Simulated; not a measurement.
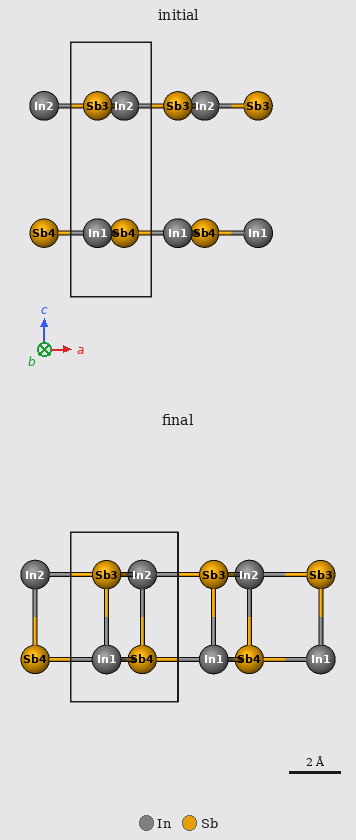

The structure of crystalline InSb (a generated structure, set up in P6_3/mmc) (coarse preliminary run) before (top) and after (bottom) a relaxation, at one scale.

The picture is a ball-and-stick view of the cell of the calculation, repeated 2 × 1 × 1 with one cell outlined, seen along the b axis.

Case: B → In, N → Sb on all its sites, cell and atoms relaxed.

Theory: DFT r2SCAN, scalar-relativistic, plane waves, PAW. (plane-wave cutoff 500 eV; k-point mesh 6 × 6 × 2; occupations gaussian; smearing width 0.1 eV; no spin polarisation; cell and atoms relaxed; force threshold 0.05 eV/Å; at most 60 steps)

### Describe what moved and what it gained.

No atom moves by more than 0.005 Å relative to the cell. The drawn cell changes as follows: a = b 3.669 → 4.898 Å (+33.5 %), c 10.085 → 6.719 Å (−33.4 %); the volume changes by +18.7 %. Among the contacts that change: In1–Sb3 5.043 → 3.360 Å, In1–Sb4 2.118 → 2.828 Å. New bonds form, among them: In1–Sb3 (5.04 → 3.36 Å), In2–Sb4 (5.04 → 3.36 Å). The space group stays P6_3/mmc (No. 194). The energy falls by 4942 meV per atom in 14 accepted moves (16 points after the start). All forces vanish by symmetry, so only the cell relaxes. Pressure: 91.04 GPa at the start and −0.01 GPa at the end. The SCF was repeated twice at an unchanged geometry on a basis and grid sized afresh for the cell, which shifted the energy by 29.5 meV per atom at most.

The r2SCAN cell relaxation behind this (4 atoms in its input) took 2.8 min of wall time on one thread of Arm Neoverse V1, with a peak memory of 0.69 GiB. Command: `dft run input.yaml --threads 1 --pin off --max-ram 2560MiB --backend cpu --events-out ev --progress --plain --runs-dir out`. The host was shared, so the time is rough. The program was a development build.
